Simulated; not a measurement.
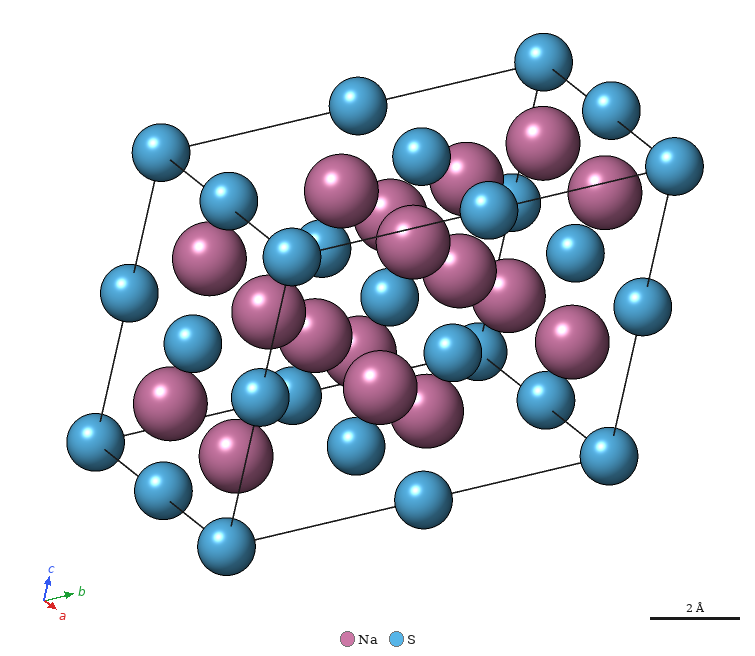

An orthographic spheres-only view of the structure, slightly off an axis. The simulation cell is drawn as a box. Cell: a = 9.287 Å, b = 9.287 Å, c = 9.287 Å, α = 60.00°, β = 60.00°, γ = 60.00°.

The compound is Na17S8. The cell has 25 atoms, namely 17 Na, 8 S.

Its origin is a structure listed in the Materials Project, repeated into a supercell with a point defect put in. Later steps of the study changed the cell or its atoms. The atoms were relaxed in a fixed cell with DFT PBE, scalar-relativistic, plane waves, PAW.

Cost: the PBE relaxation behind this (25 atoms in its input) took 41 s of wall time on 4 threads of Arm Neoverse V1, with a peak memory of 1.7 GiB. The host was shared, so the time is rough. The program was a development build.
